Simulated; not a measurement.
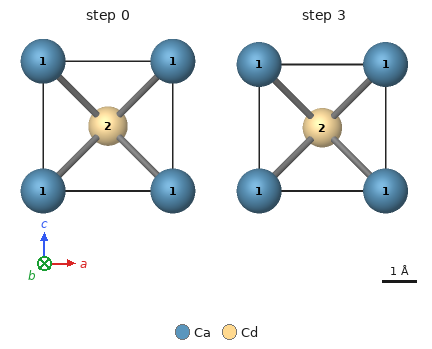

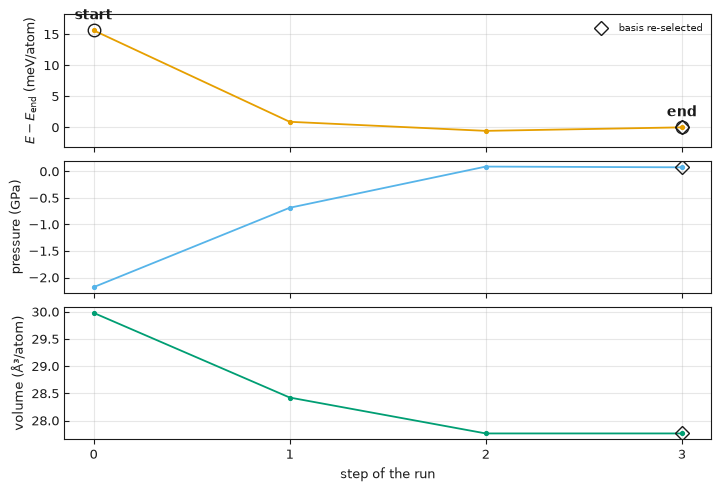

First and last geometry of a relaxation of solid CaCd (a generated structure, set up in Pm-3m), with the history of the run. A ball-and-stick model of the cell of the calculation, seen along the b axis.

Case: Ba → Ca on all its sites, cell and atoms relaxed.

Computed with DFT r2SCAN, scalar-relativistic, plane waves, PAW.

Input
```yaml
crystal:
  lattice:
    - [3.9140251641, 0.0, 0.0]
    - [0.0, 3.9140251641, 0.0]
    - [0.0, 0.0, 3.9140251641]
  atoms:
    - { symbol: Ca, position: [0.0, 0.0, 0.0] }
    - { symbol: Cd, position: [0.5, 0.5, 0.5] }
basis:
  ecutwfc: 500
kpoints:
  mp_grid: { grid: [12, 12, 12] }
hamiltonian:
  xc: r2scan
scf:
  occupations: { method: gaussian, width: 0.1 }
output:
  forces: true
  stress: true
  eigenvalues: true
relax:
  adjacent_minimum: "off"
  f_tol: 0.01
  max_steps: 60
  cell: { stress_tol: 0.1 }
```

**Did the run converge, and what did it change?**

It converged. No atom moves by more than 0.005 Å relative to the cell. The volume changes by −7.4 %, with a = b = c 3.914 → 3.815 Å (−2.5 %). Near-neighbour distances that change, for instance: Ca1–Cd2 3.390 → 3.304 Å. The space group stays Pm-3m (No. 221). Over 2 accepted moves (3 points after the start) the energy falls by 15.6 meV per atom. All forces vanish by symmetry, so only the cell relaxes. The pressure goes from −2.18 to 0.08 GPa. At 1 point the geometry stayed and the basis and grid were re-selected for the new cell (energy shift of 0.6 meV per atom at most each time). The run took of the order of 60 core-seconds on a shared host.
